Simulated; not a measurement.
## Run report: WO$_{3}$, single-point calculation

System: WO$_{3}$ (P4/nmm, 8 atoms in the cell).
Method: DFT PBEsol, scalar-relativistic, plane waves, PAW, no spin polarisation.

The structure derives from an entry of the Crystallography Open Database. Figures and captions count atoms from 1; the log counts them from 0 in places.

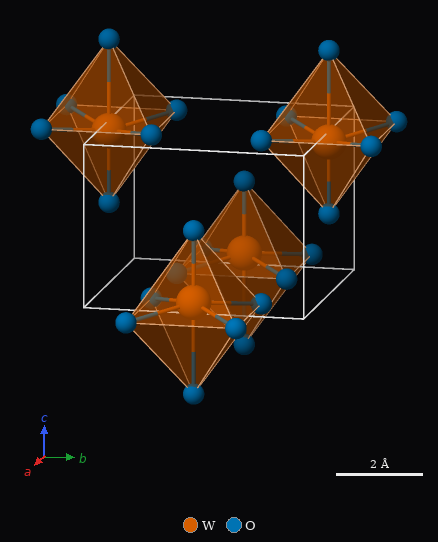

Figure 1. The structure as given in the input (polyhedral view of the cell of the calculation, seen slightly off an axis; polyhedra are completed across the faces of the cell). An atom can appear more than once, as a periodic image.

### Key numbers

```tsv
quantity	value
outcome	converged
space group (tolerance 0.01 Å)	P4/nmm (129)
electrons treated	64
free energy	−23880.3883 eV
Fermi energy	6.371 eV
gap on the k-point mesh	0.56 eV
pressure	2.56 GPa
largest force (length of the vector)	0.861 eV/Å
hardware	4 threads of Intel Xeon @ 2.50GHz (Skylake/Cascade Lake), 189 GiB of memory available, shared host
wall time	2.9 s (CPU time 9.1 s)
peak memory	0.47 GiB
```

### Notes

Spin–orbit coupling is left out, which matters for W.

### Input file
```yaml
crystal:
  lattice:
    - [5.3031005217, 0.0, 0.0]
    - [0.0, 5.3031005217, 0.0]
    - [0.0, 0.0, 3.9348003871]
  atoms:
    - { symbol: W, position: [0.5, 0.0, 0.9336] }
    - { symbol: W, position: [0.0, 0.5, 0.0664] }
    - { symbol: O, position: [0.25, 0.75, 0.0] }
    - { symbol: O, position: [0.75, 0.75, 0.0] }
    - { symbol: O, position: [0.75, 0.25, 0.0] }
    - { symbol: O, position: [0.25, 0.25, 0.0] }
    - { symbol: O, position: [0.5, 0.0, 0.494] }
    - { symbol: O, position: [0.0, 0.5, 0.506] }
basis:
  ecutwfc: 420
kpoints:
  mp_grid: { grid: [4, 4, 4] }
hamiltonian:
  xc: pbesol
scf:
  occupations: { method: gaussian, width: 0.1 }
output:
  forces: true
  stress: true
  eigenvalues: true
```

Launched with:
```bash
dft run input.yaml --threads 4 --pin off --max-ram 9216MiB --backend cpu --events-out ev --progress --plain --runs-dir out
```

### Log
```
Engine: dft, x86_64-unknown-linux-gnu
Pseudopotentials: kind: paw
Pseudopotential: W, paw, valence charge 14, recommended cutoff 420 eV (normal), W.paw
Pseudopotential: O, paw, valence charge 6, recommended cutoff 420 eV (normal), O.paw
Functional definition: PBEsol
  exchange = pbesol_x
  correlation = pbesol_c
Crystal: 8 atoms, lattice volume = 110.658 Å³
Basis set: ecut = 420 eV, 2141 PW (Γ), exchange–correlation on 72×72×54 points (8 copies of the dense FFT grid, shifted against one another)
Bands: 40, of which v1, the nominal top of the filled ones, is band 32 counted from 1 (31 counted from 0)
Symmetry: 16 space group operations
Space group: P4/nmm (ITA 129), of the structure as read, at distance tolerance 4.8e-5 Å
k-points: 18 of 64
Non-local potential: W, projectors of the file, l = 0: 3, l = 1: 2, l = 2: 2, l = 3: 1
Non-local potential: O, projectors of the file, l = 0: 2, l = 1: 2, l = 2: 1
PAW form: soft (Blöchl's): semilocal exchange-correlation on the pseudo side does not see the compensation charge
PAW frozen core: W, regenerated for the run's functional, and the local potential with it (the file was generated under x = pbe(κ = 0.804, μ = 0.2195149727645171), c = pbe(β = 0.06672455060314922))
PAW frozen core: O, regenerated for the run's functional, and the local potential with it (the file was generated under x = pbe(κ = 0.804, μ = 0.2195149727645171), c = pbe(β = 0.06672455060314922))
PAW one-centre angular grid: W, 590 points (default); XC on 64 Gauss nodes
PAW one-centre angular grid: O, 110 points (default); XC on 64 Gauss nodes
Initial density: superposition of atomic densities (neutral atoms: chi_scale 0, normalization atom), corrected by the library's trained network
Initial wavefunctions: pseudopotential atomic-orbital guess
Functional: x = pbesol(κ = 0.804, μ = 0.12345679012345678), c = pbesol(β = 0.046)
SCF iter   1: F=—  HF=-23880.445864 eV  |F-HF|=—  |Δ(HF+E_count)|=         —  Δρ=1.65e-2  dr2=2.64e-1  ethr=1.77e-3  ⟨swp⟩=5.8  Hψ=2890  notcnv=0  defer=2
preconditioner: auto → Resta (q_TF=auto, 2.490 Å⁻¹)  ε∞=5.6  [insulator: Δε(μ)=0.317 eV  Ē_g=11.419 eV  σ=0.100 eV  W_gap=0.97  n_scr=30 (ndim 8)  ℏωp=24.5 eV  f_vac=0.199  D(μ)=0.10/eV (n_scr^D=0)  ε∞_Penn≈5.6]
SCF iter   2: F=—  HF=-23880.394037 eV  |F-HF|=—  |Δ(HF+E_count)|=   5.18e-2  Δρ=5.24e-3  dr2=2.78e-2  ethr=4.12e-4  ⟨swp⟩=2.0  Hψ=1288  notcnv=0  defer=36
SCF iter   3: F=—  HF=-23880.388788 eV  |F-HF|=—  |Δ(HF+E_count)|=   5.25e-3  Δρ=1.48e-3  dr2=1.46e-3  ethr=4.34e-5  ⟨swp⟩=2.2  Hψ=1006  notcnv=0  defer=18
automatic band count: iteration 3 solves 39 bands in place of 40: the levels show a gap, and the empty bands left out lie too high to hold charge; the band table lists the bands solved (type scf.n_extra_bands for more)
SCF iter   4: F=—  HF=-23880.388971 eV  |F-HF|=—  |Δ(HF+E_count)|=   1.83e-4  Δρ=6.63e-4  dr2=4.48e-4  ethr=2.28e-6  ⟨swp⟩=2.0  Hψ=1235  notcnv=0  defer=18
SCF iter   5: F=—  HF=-23880.388890 eV  |F-HF|=—  |Δ(HF+E_count)|=   8.09e-5  Δρ=1.60e-4  dr2=2.01e-5  ethr=7.00e-7  ⟨swp⟩=2.1  Hψ=1031  notcnv=0  defer=18
SCF iter   6: F=—  HF=-23880.388338 eV  |F-HF|=—  |Δ(HF+E_count)|=   5.52e-4  Δρ=4.50e-5  dr2=2.89e-6  ethr=3.15e-8  ⟨swp⟩=2.5  Hψ=1315  notcnv=0  defer=18
SCF iter   7: F=—  HF=-23880.388338 eV  |F-HF|=—  |Δ(HF+E_count)|=   7.19e-8  Δρ=1.41e-5  dr2=2.99e-7  ethr=4.52e-9  ⟨swp⟩=2.4  Hψ=891  notcnv=0  defer=18
SCF iter   8: F=-23880.388338 eV  HF=-23880.388338 eV  |F-HF|=2.24e-8  |Δ(HF+E_count)|=   2.82e-7  Δρ=2.64e-6  dr2=1.39e-8  ethr=1.56e-10  ⟨swp⟩=8.8  Hψ=2880  notcnv=0
SCF 1 converged in 8 iterations: F = -23880.388338 eV  dr2 = 1.39e-8
  greatest PAW one-centre occupation: 1.000 electrons in one spin orbital (limit 2), on the W atom at site 1 (counted from 0), in its partial waves of l = 0
SCF converged after 8 iterations
Free energy (F): -23880.388338 eV
Harris-Foulkes:  -23880.388338 eV  (|F-HF|=2.24e-8)
Internal energy: -23880.388337 eV  (E = F + TS)
E sigma→0 (E₀):  -23880.388337 eV
Entropy (-TS):   -0.000002 eV (-0.000 meV/atom)
Fermi energy:    6.370502 eV
--- Per-component energies (eV) ---
  E_band       = -706.729400
  E_kinetic    = 1939.778969
  E_local      = -5466.662007  (includes V_loc(G=0)·N_el)
  E_nonlocal   = 290.930880
  E_hartree    = 2011.927991
  E_xc         = -960.623202
  E_vxc        = -1028.564584  (∫ρ·V_xc dr)
  E_paw        = -17784.697267  (= ΣΔE_a)
  E_vpaw       = -466.085495  (= ΣTr[D̂ρ^β])
  E_aug_tail   = 0.014752  (compensation charges beyond the density's cutoff)
  E_ewald      = -3911.713763
  E_core_change = 0.655312  (= ΣΔE_core)
  E_smearing   = -0.000002  (= −TS)
  E_closure    = 0.000000  (closes the sum)
  Σ components = -23880.388338   (vs F -23880.388338, Δ=0.00e0)
--- Forces (eV/Å), atoms counted from 1 ---
  atom   1  W      0.00000000     0.00000000     0.68396929
  atom   2  W      0.00000000     0.00000000    -0.68396929
  atom   3  O     -0.00000000     0.00000000     0.00000000
  atom   4  O      0.00000000    -0.00000000    -0.00000000
  atom   5  O      0.00000000     0.00000000     0.00000000
  atom   6  O     -0.00000000    -0.00000000    -0.00000000
  atom   7  O      0.00000000     0.00000000    -0.86129602
  atom   8  O      0.00000000     0.00000000     0.86129602
  max |Σ_I F_I| component: 1.11e-16 eV/Å
--- Stress (GPa, compression-positive) ---
        1.290606       0.000000       0.000000
        0.000000       1.290606       0.000000
        0.000000       0.000000       5.101757
  P = ⅓ Tr σ = 2.5610 GPa (25.610 kbar)
--- Band table (eV; the first three rows and the last of 18) ---
  k-point 0: bands = ["-68.5470", "-68.5465", "-32.9690", "-32.9644", "-32.8791", "-32.8791", "-32.8048", "-32.8048", "-12.4009", "-11.6643", "-11.5537", "-11.4541", "-10.3202", "-10.3202", "-1.1446", "-0.8451", "0.3634", "1.9277", "1.9277", "2.7894", "3.0822", "3.0822", "3.1730", "3.1730", "3.4743", "4.4282", "4.4282", "4.5044", "4.8390", "4.9298", "4.9298", "6.0794", "6.6508", "7.6693", "7.6693", "11.0378", "11.1021", "11.1021", "11.5457"]
  k-point 1: bands = ["-68.5469", "-68.5464", "-32.9929", "-32.9879", "-32.8777", "-32.8777", "-32.8036", "-32.8036", "-12.2337", "-11.5456", "-11.1663", "-11.1101", "-10.3109", "-10.3109", "-1.1435", "-0.8475", "0.4046", "0.9329", "0.9834", "0.9834", "1.3651", "2.7806", "2.7806", "3.3154", "3.3154", "4.0090", "4.7215", "4.9123", "4.9123", "5.0930", "5.0930", "6.0835", "6.6585", "8.8909", "8.8909", "11.3550", "11.3550", "11.5420", "11.6793"]
  k-point 2: bands = ["-68.5468", "-68.5464", "-33.0166", "-33.0112", "-32.8764", "-32.8764", "-32.8025", "-32.8025", "-12.1324", "-11.5375", "-10.6339", "-10.5576", "-10.3015", "-10.3015", "-1.1427", "-0.9289", "-0.4940", "-0.4916", "0.4339", "0.4339", "0.4462", "2.4105", "2.4105", "3.2885", "3.2885", "3.7525", "4.6097", "4.9227", "4.9227", "5.7251", "5.7251", "6.0868", "6.6653", "9.9969", "9.9969", "11.5376", "11.6773", "11.7820", "11.7820"]
  k-point 17: bands = ["-68.5466", "-68.5466", "-33.0138", "-33.0138", "-32.8809", "-32.8809", "-32.7984", "-32.7984", "-11.8095", "-11.8095", "-10.5936", "-10.5936", "-10.3439", "-10.3439", "-1.0252", "-1.0252", "-0.5280", "-0.5280", "0.3698", "0.3698", "2.4439", "2.4439", "2.4533", "2.4533", "3.7031", "3.7031", "4.0389", "4.0389", "4.2244", "4.2244", "5.6980", "5.6980", "10.0239", "10.0239", "10.1770", "10.1770", "11.7728", "11.7728", "12.9801"]
```

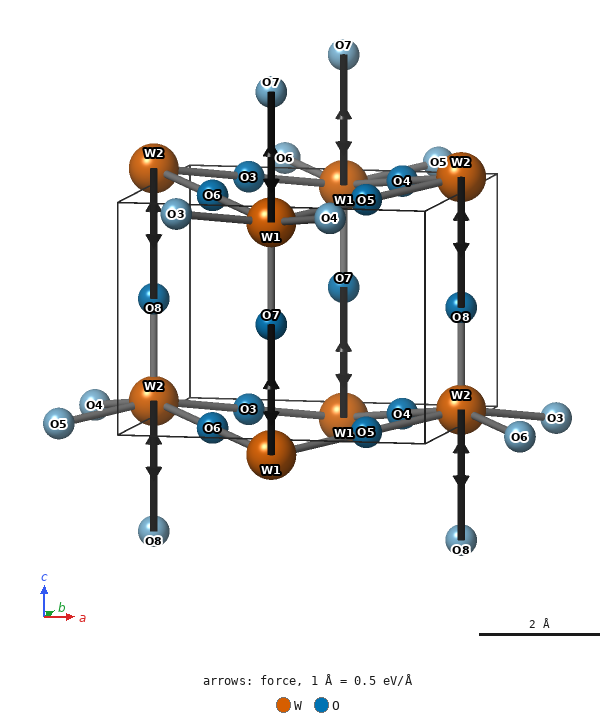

Figure 2. Forces on the atoms as black arrows (ball-and-stick view of the cell of the calculation, seen slightly off an axis; neighbours outside the cell are drawn fainter; atoms are numbered from 1 in the order of the input). The largest act on O7, O8 (0.86 eV/Å); W1, W2 (0.68 eV/Å). The geometry is not a stationary point of this energy.

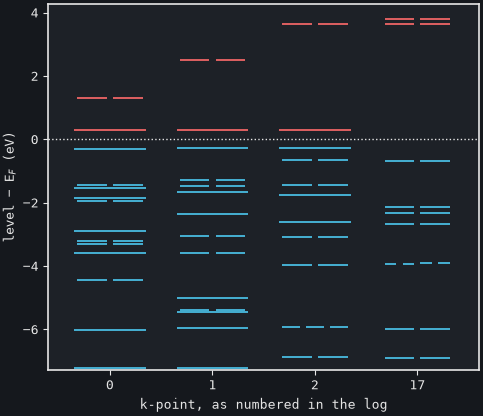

Figure 3. Kohn–Sham levels near the Fermi level (dotted) at the few k-points that the log prints; levels within 0.02 eV of each other stand side by side. Among these points the highest filled and lowest empty levels are 0.56 eV apart, which is the gap on the mesh.
